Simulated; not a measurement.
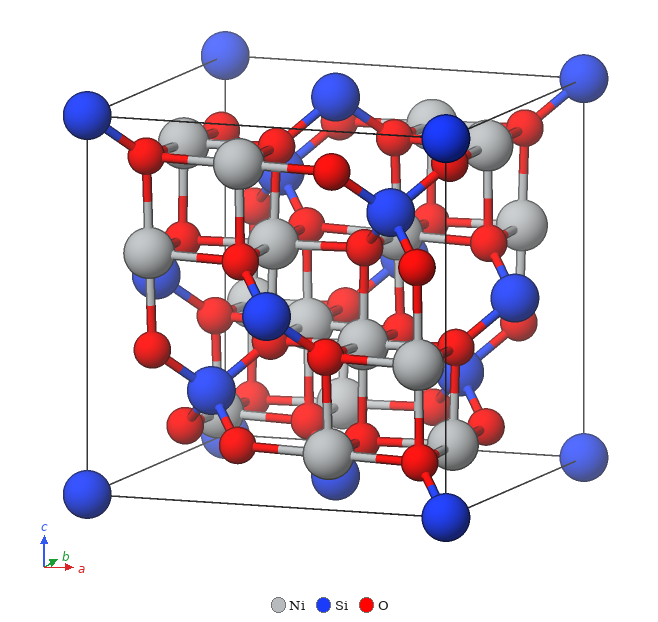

We look at a ball-and-stick model of the crystal slightly off an axis. The edges of the conventional unit cell are marked. Cell: a = 7.99 Å, b = 7.99 Å, c = 7.99 Å, α = 90.00°, β = 90.00°, γ = 90.00°.

The model is a measured structure from the Crystallography Open Database, scaled to 97.9 % of the listed volume; its atoms and cell weren't optimised. The program was used for an electronic-structure calculation on it.

> Describe the arrangement of the atoms.

Formula: SiNi2O4. The symmetry is that of Fd-3m (No. 227), on a face-centred cubic lattice. Type of structure: spinel. With Z = 8, the cell contains 8 Si, 16 Ni, 32 O. Ni is surrounded by six O in an octahedral arrangement at about 2.0 Å. The neighbours of Si are four O in a tetrahedral arrangement at about 1.6 Å. The coordination shell of O holds three Ni and one Si (about 2.0 Å to Ni, 1.6 Å to Si). The bonds build a three-dimensional framework.

Setup: unnamed code, DFT, PAW plane waves, PBE; a basis cut at 420 eV, k-points about 0.27 Å⁻¹ apart, Fermi-Dirac smearing of 0.012 eV, collinear spins.

> Which atoms carry magnetic moments in this run, and how do they order?

The state reached is ferromagnetic. Sizes: Ni 1.6 μB; net moment 8.0 μB in the run's cell of 14 atoms.

> Metal or not?

A semiconductor at this level, with a gap of 1.07 eV on the k-mesh.

> Predict the Bader charges.

Si +3.23 e; Ni +1.22 e; O -1.42 e.

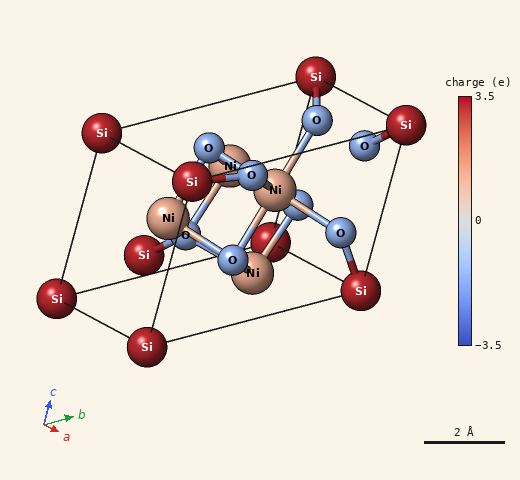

The atoms coloured by those charges. The run's cell of 14 atoms is drawn, so axes and origin can differ from the first picture.

> Can this geometry be taken as optimised?

No. The largest force is 0.32 eV/Å, on O. The pressure is 11.8 GPa, so the cell would expand.

The run behind this (14 atoms in its input) needed 2.1 min (wall time) on 2 threads (processor not recorded). The program was a development build.
